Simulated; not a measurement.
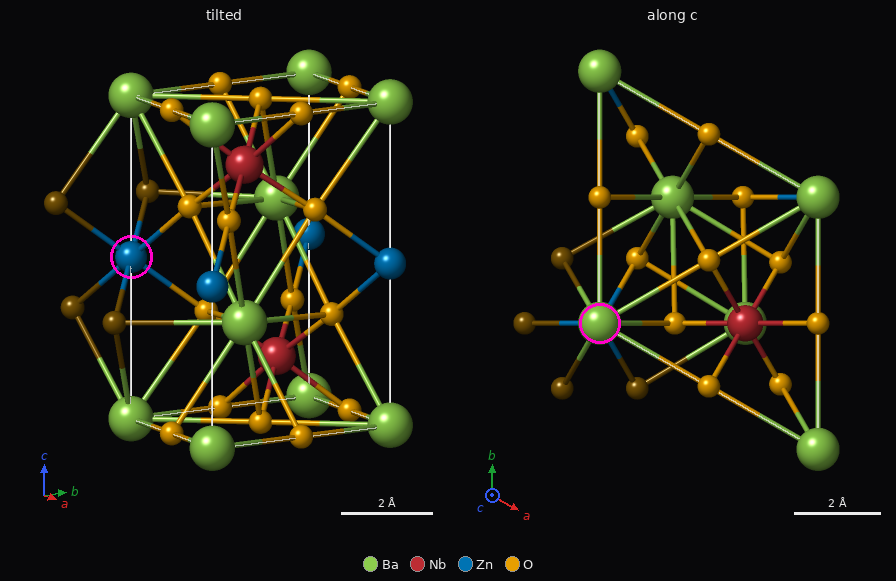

The image is a ball-and-stick drawing of a crystal, viewed slightly off an axis and along the c axis. The frame is the conventional unit cell; atoms at its boundary are shown with their periodic copies. The neighbours of the ringed atom that lie outside the box are added in fainter colours.

### Formula?

Ba3Nb2ZnO9. The cell holds 3 Ba, 2 Nb, 1 Zn, 9 O, counting shared atoms by their share.

### Name the atom inside the ring and give its neighbours.

It is the only zinc atom in the cell, bonded to six O in an octahedral arrangement at about 2.2 Å.

### Which Bravais lattice does it have?

Primitive hexagonal lattice; the crystal system is trigonal.

### What is the topology of the bonding, in broad terms?

The bonds build a three-dimensional framework.

The cell started as a structure listed in the Materials Project. Earlier steps of the study may have refined or changed the cell and positions. It went into a calculation with the program.

At this level of theory the cell isn't at rest (stretched, at -7 GPa), so its distances can differ from those at equilibrium, the more so the softer the solid.

Run time: the run behind this (15 atoms in its input) took 19 s of wall time on one thread of AMD EPYC 9R14 (Zen 4), with a peak memory of 1.1 GiB. Launch command: `dft run input.yaml --threads 1 --pin off --max-ram 3072MiB --backend cpu --events-out ev --progress --plain --runs-dir out`. The host was shared, and the program was a development build.
